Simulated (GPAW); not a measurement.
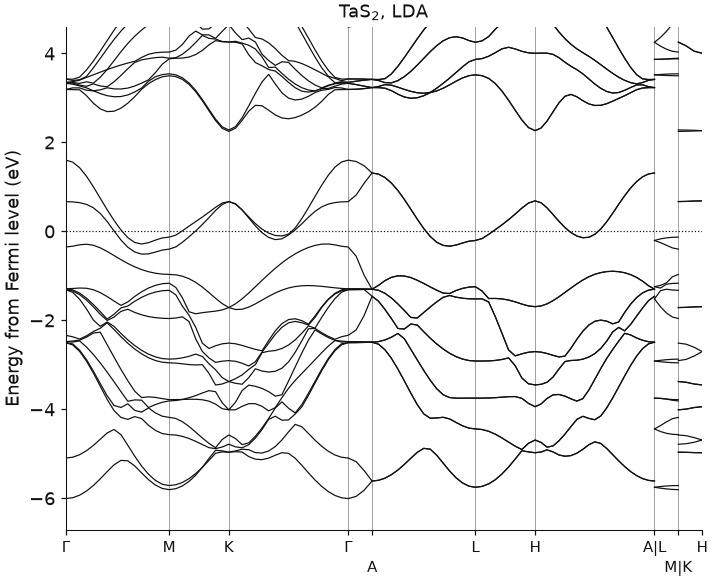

What does this figure show?

Band structure of TaS₂, space group P6_3/mmc (No. 194), 6 atoms in the cell (a = 3.339 Å, c = 12.551 Å (hexagonal axes)). Computed with GPAW 26.7.0: LDA, the program's PAW data sets (release 1.2.1) made for this functional, other valence, no spin polarisation, no spin-orbit coupling, 6×6×2 k mesh, 600 eV cutoff, Fermi-Dirac smearing of 0.05 eV. Energies are counted from the Fermi level.

A metal: 2 bands cross the Fermi level along this path. Bands cross the Fermi level on Γ–M, M–K, K–Γ, A–L, L–H and H–A, and not on Γ–A, L–M and K–H. At A the nearest levels lie 1.30 eV below and 1.31 eV above the Fermi level.

The k mesh is coarse (spacing up to 0.36 Å⁻¹), so the values aren't converged. Spin-orbit coupling is left out, which matters for Ta. The cell is at −4 GPa in this functional. The cell is a database's computed one. Bands are joined in order of energy, so crossings between the computed points show as kinks or gaps.

The LDA band structure behind this (6 atoms in its input) needed 4.5 min of wall time on one thread of AMD EPYC 7R43 (Zen 3). The host was shared, so the time is rough.
